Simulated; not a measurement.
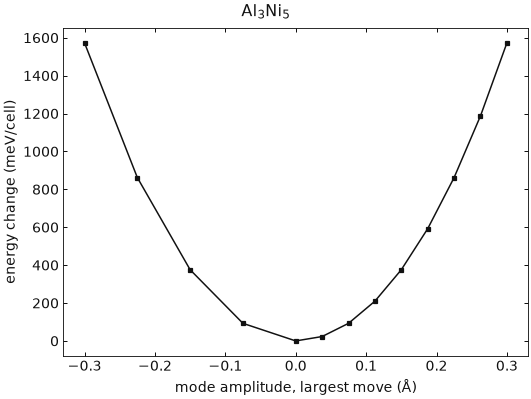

The figure shows the energy change against mode amplitude for Al₃Ni₅, space group Cmmm (No. 65).

Starting cell:
```xyz
8
Lattice="3.2933 -3.6919 0.0000 3.2933 3.6919 0.0000 0.0000 0.0000 3.7204" Properties=species:S:1:pos:R:3 pbc="T T T"
Al    3.2933    0.0000    0.0000
Al    3.2933   -2.0652    1.8602
Al    3.2933    2.0652    1.8602
Ni    0.0000    0.0000    0.0000
Ni    1.6467    1.8460    0.0000
Ni    1.6467   -1.8460    0.0000
Ni    1.8195    0.0000    1.8602
Ni    4.7672    0.0000    1.8602
```

Displacement pattern for amplitude 1 (x, y, z for each atom, in the order of the cell):
```json
{"atom": "Al1", "x": "0.00", "y": "0.00", "z": "0.58"}
{"atom": "Al2", "x": "0.00", "y": "0.00", "z": "1.00"}
{"atom": "Al3", "x": "0.00", "y": "0.00", "z": "1.00"}
{"atom": "Ni4", "x": "0.00", "y": "0.00", "z": "-0.37"}
{"atom": "Ni5", "x": "0.00", "y": "0.00", "z": "-0.30"}
{"atom": "Ni6", "x": "0.00", "y": "0.00", "z": "-0.30"}
{"atom": "Ni7", "x": "0.00", "y": "0.00", "z": "-0.11"}
{"atom": "Ni8", "x": "0.00", "y": "0.00", "z": "-0.11"}
```

Computed with an electronic-structure code: a normal mode of the cell frozen into a crystal at growing amplitude, by plane-wave density functional theory with PAW datasets, free energies less that of the undisturbed cell, pressure positive in compression; scalar-relativistic. Level: PBEsol, no spin polarisation.

| setting | value |
| --- | --- |
| wave cutoff | 420 eV |
| k mesh | 8×8×10 |
| occupations | Gaussian |
| smearing width | 0.15 eV |
| k shift | (0, 0, 0) (mesh steps) |
| start | relaxed |

The points at mode amplitude −0.225, −0.075, 0.15 and 0.3 follow from computed ones by symmetry.

From this curve and the settings, what does the calculation give for the force along the mode and pressure at the same points?

The force along the mode falls from 11.1 eV/Å at mode amplitude −0.3000 Å to −11.1 eV/Å at 0.3000 Å, and changes sign near 0.000 Å. The pressure goes from 8.092 GPa at mode amplitude −0.3000 Å to 8.092 GPa at 0.3000 Å, not monotonically, with a low of 0.028 GPa at 0.0000 Å.

```
mode amplitude, largest move (Å)  force along the mode (eV/Å)  pressure (GPa)
                         -0.3000                         11.1           8.092
                         -0.2250                          7.9           4.547
                         -0.1500                          5.1           2.030
                         -0.0750                          2.5           0.528
                          0.0000                          0.0           0.028
                          0.0375                         -1.2           0.153
                          0.0750                         -2.5           0.528
                          0.1125                         -3.8           1.153
                          0.1500                         -5.1           2.030
                          0.1875                         -6.5           3.161
                          0.2250                         -7.9           4.547
                          0.2625                         -9.5           6.191
                          0.3000                        -11.1           8.092
```

Note: no spin polarisation, a magnetic state may lie lower.

Time and hardware: 9 of the runs behind this (PBEsol single point; inputs of 8 atoms) took 20 to 56 s of wall time each (median 21 s), on 2 threads of Intel Xeon Platinum 8488C (Sapphire Rapids) or Intel Xeon at 2.5 GHz (Skylake/Cascade Lake). Launch command: `dft run input.yaml --threads 2 --pin off --max-ram 5120MiB --backend cpu --events-out ev --progress --plain --runs-dir out`. The hosts were shared with other jobs. The program was a development build.
